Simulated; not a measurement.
Consider NbGa3.

Space group I4/mmm; the calculation finds a residual pressure of about 4 GPa at this fixed cell.

```
Nb Ga
1.0
     3.79300    0.00000    0.00000
     0.00000    3.79300    0.00000
     0.00000    0.00000    8.70490
Nb Ga
2 6
Direct
  0.00000 0.00000 0.00000
  0.50000 0.50000 0.50000
  0.00000 0.00000 0.50000
  0.50000 0.50000 0.00000
  0.00000 0.50000 0.25000
  0.50000 0.00000 0.75000
  0.50000 0.00000 0.25000
  0.00000 0.50000 0.75000
```

All numbers below come from DFT PBE, scalar-relativistic, plane waves, PAW.

### What makes up the frontier states of this crystal?

The calculation finds no gap at the Fermi level. The states at the Fermi level: Nb 4d (80 %) and Ga 4p (15 %) by Löwdin projection on a minimal orbital set; in space Nb about 70 % and Ga about 30 %.

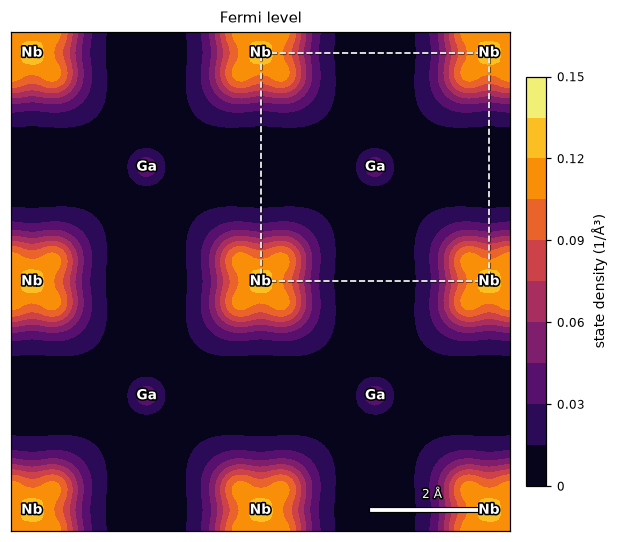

Computed densities of these states (window −0.25 to +0.25 eV about the Fermi level) on the (001) plane of the conventional cell.

Core electrons are frozen (PAW), so the fields are smoothed inside the atomic spheres.

Run time: 7.1 s on 1 thread of AMD EPYC 9R45 96-Core Processor (Zen 5), on a shared host, peak memory 0.56 GiB.
